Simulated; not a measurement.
**TiC: 6 runs along one coordinate**

System: TiC (2 atoms in the cell).
Method: Kohn-Sham DFT of a periodic cell, PBE, built-in PAW small core, no spin polarisation.

The 6 runs differ only in the geometry, by an even scaling of the cell at fixed fractional positions. The structure derives from a Materials Project entry.

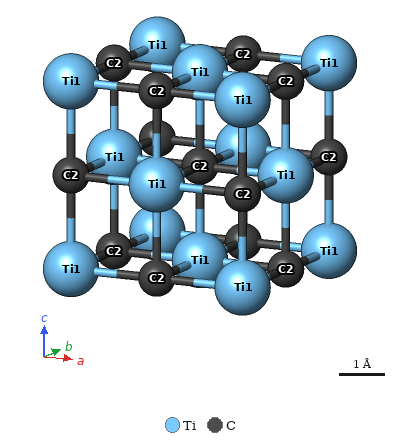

Figure 1. The structure of run 4 (ball-and-stick view of the cell 4 times as large as that of the calculation, set on its symmetry axes, seen at an oblique angle; atoms are numbered from 1 in the order of the input).

### Input of run 4
```yaml
crystal:
  lattice:
    - [0.0, 2.1657188437, 2.1657188437]
    - [2.1657188437, 0.0, 2.1657188437]
    - [2.1657188437, 2.1657188437, 0.0]
  atoms:
    - { symbol: Ti, position: [0.0, 0.0, 0.0] }
    - { symbol: C, position: [0.5, 0.5, 0.5] }
hamiltonian:
  xc: pbe
  pseudopotentials: { kind: paw, core: small }
kpoints:
  mp_grid: { grid: [11, 11, 11] }
scf:
  occupations: { method: fermi_dirac, width: 0.05 }
output:
  forces: true
  stress: true
  eigenvalues: true
```

Command:
```bash
dft run input.yaml --threads 2 --pin off --max-ram 5120MiB --backend cpu --events-out ev --progress --plain --runs-dir out
```

Lattice vectors (Å) and fractional positions of run 4:
```
   0.000000    2.165719    2.165719
   2.165719    0.000000    2.165719
   2.165719    2.165719    0.000000
Ti  0.000000  0.000000  0.000000
C   0.500000  0.500000  0.500000
```

Run 2 differs from it as follows:
```diff
-    - [0.0, 2.1657188437, 2.1657188437]
-    - [2.1657188437, 0.0, 2.1657188437]
-    - [2.1657188437, 2.1657188437, 0.0]
+    - [0.0, 2.1364487848, 2.1364487848]
+    - [2.1364487848, 0.0, 2.1364487848]
+    - [2.1364487848, 2.1364487848, 0.0]
```

### Results, with one run withheld

| run | volume per atom (Å³) | free energy per atom, from the lowest run given (meV) | pressure (GPa) |
| --- | --- | --- | --- |
| 1 | 9.548 | 32.91 | 17.92 |
| 2 | 9.752 | ? | ? |
| 3 | 9.955 | 3.64 | 5.58 |
| 4 | 10.158 | 0.00 | 0.28 |
| 5 | 10.361 | 2.70 | −4.51 |
| 6 | 10.767 | 24.95 | −12.77 |

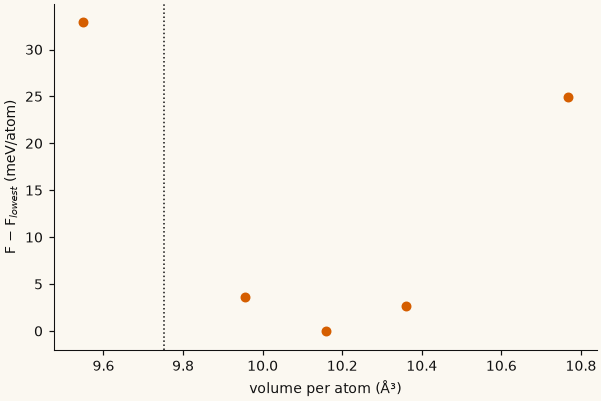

Figure 2. Free energy per atom of the runs given; the dotted line marks run 2.

Fit the runs given and predict run 2.

A cubic polynomial in V^(−2/3) (the Birch–Murnaghan form), fitted to the 5 runs given, misses them by at most 0.01 meV per atom. With x = V^(−2/3) − 0.21340 Å⁻², it reads F = 0.028984 + 283.42 x + 3.9399e+05 x² − 79440 x³ (meV per atom). At run 2 it gives 14.34 meV per atom, and the run itself gives 14.36. The slope of the fit gives a pressure −dF/dV of 11.40 GPa there, and the run prints 11.44 GPa. The fit has its minimum at 10.170 Å³ per atom, where V d²F/dV² gives 250 GPa: the bulk modulus at this level, since symmetry fixes the shape and the positions.

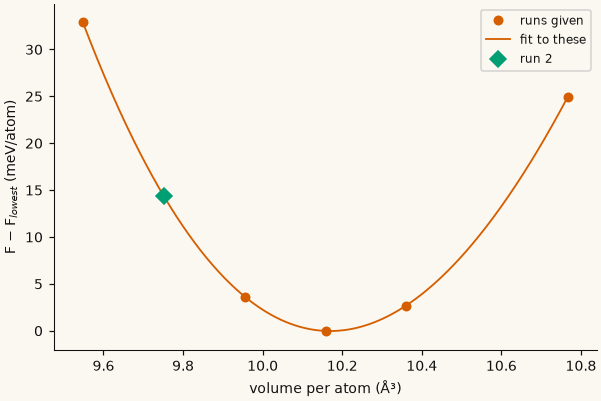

Figure 3. The fit and the withheld run.

### Output, shortened to warnings, some set-up lines, iterations and results (run 2)
```
Warning: of Ti the run reads no dataset of the core that `hamiltonian.pseudopotentials.core` asks for: this build lists none beside the file that it uses, or the input names that file
Basis set: ecut = 420 eV, 339 PW (Γ), exchange–correlation on 48×48×48 points (8 copies of the dense FFT grid, shifted against one another)
Symmetry: 48 space group operations
k-points: 56 of 1331
Initial density: superposition of atomic densities (neutral atoms: chi_scale 0, normalization atom), corrected by the library's trained network
[...]
SCF iter   1: F=—  HF=-2752.244830 eV  |F-HF|=—  |Δ(HF+E_count)|=         —  Δρ=3.68e-3  dr2=2.00e-3  ethr=1.77e-3  ⟨swp⟩=4.3  Hψ=3337  notcnv=0
SCF iter   2: F=—  HF=-2752.244294 eV  |F-HF|=—  |Δ(HF+E_count)|=   5.36e-4  Δρ=1.63e-3  dr2=3.41e-4  ethr=1.25e-5  ⟨swp⟩=1.0  Hψ=1120  notcnv=0
SCF iter   3: F=—  HF=-2752.244287 eV  |F-HF|=—  |Δ(HF+E_count)|=   6.80e-6  Δρ=1.24e-4  dr2=1.22e-6  ethr=2.13e-6  ⟨swp⟩=2.0  Hψ=761  notcnv=0
SCF iter   4: F=—  HF=-2752.244287 eV  |F-HF|=—  |Δ(HF+E_count)|=   4.11e-7  Δρ=1.80e-5  dr2=2.25e-8  ethr=7.65e-9  ⟨swp⟩=2.9  Hψ=1142  notcnv=0
SCF iter   5: F=-2752.244287 eV  HF=-2752.244287 eV  |F-HF|=6.65e-10  |Δ(HF+E_count)|=   1.38e-8  Δρ=3.17e-6  dr2=4.80e-10  ethr=1.40e-10  ⟨swp⟩=2.4  Hψ=1008  notcnv=0
SCF iter   6: F=-2752.244287 eV  HF=-2752.244287 eV  |F-HF|=4.09e-12  |Δ(HF+E_count)|=  7.78e-10  Δρ=3.66e-7  dr2=6.13e-12  ethr=3.00e-12  ⟨swp⟩=1.0  Hψ=1972  notcnv=0
SCF 1 converged in 6 iterations: F = -2752.244287 eV  dr2 = 6.13e-12
SCF converged after 6 iterations
Free energy (F): -2752.244287 eV
Harris-Foulkes:  -2752.244287 eV  (|F-HF|=4.09e-12)
Internal energy: -2752.241900 eV  (E = F + TS)
E sigma→0 (E₀):  -2752.243093 eV
Entropy (-TS):   -0.002387 eV (-1.193 meV/atom)
Fermi energy:    15.473307 eV
--- Per-component energies (eV) ---
  E_band       = -99.358245
  E_kinetic    = 364.941581
  E_local      = -750.861202  (includes V_loc(G=0)·N_el)
  E_nonlocal   = 32.159927
  E_hartree    = 307.590047
  E_xc         = -148.176429
  E_vxc        = -185.118521  (∫ρ·V_xc dr)
  E_paw        = -1145.543882  (= ΣΔE_a)
  E_vpaw       = -175.660335  (= ΣTr[D̂ρ^β])
  E_aug_tail   = 0.000169  (compensation charges beyond the density's cutoff)
  E_ewald      = -1412.352111
  E_smearing   = -0.002387  (= −TS)
  E_closure    = 0.000000  (closes the sum)
  Σ components = -2752.244287   (vs F -2752.244287, Δ=0.00e0)
--- Forces (eV/Å), atoms counted from 1 ---
  atom   1  Ti    -0.00000000     0.00000000    -0.00000000
  atom   2  C      0.00000000    -0.00000000    -0.00000000
  max |Σ_I F_I| component: 2.83e-30 eV/Å
--- Stress (GPa, compression-positive) ---
       11.436281       0.000000      -0.000000
        0.000000      11.436281      -0.000000
        0.000000      -0.000000      11.436281
  P = ⅓ Tr σ = 11.4363 GPa (114.363 kbar)
```

Cost: 6 timed runs behind this (PBE single point; inputs of 2 atoms) needed 0.49 to 0.51 s of wall time each (median 0.49 s), on 2 threads of Arm Neoverse V2. The hosts were shared, and the program was a development build.
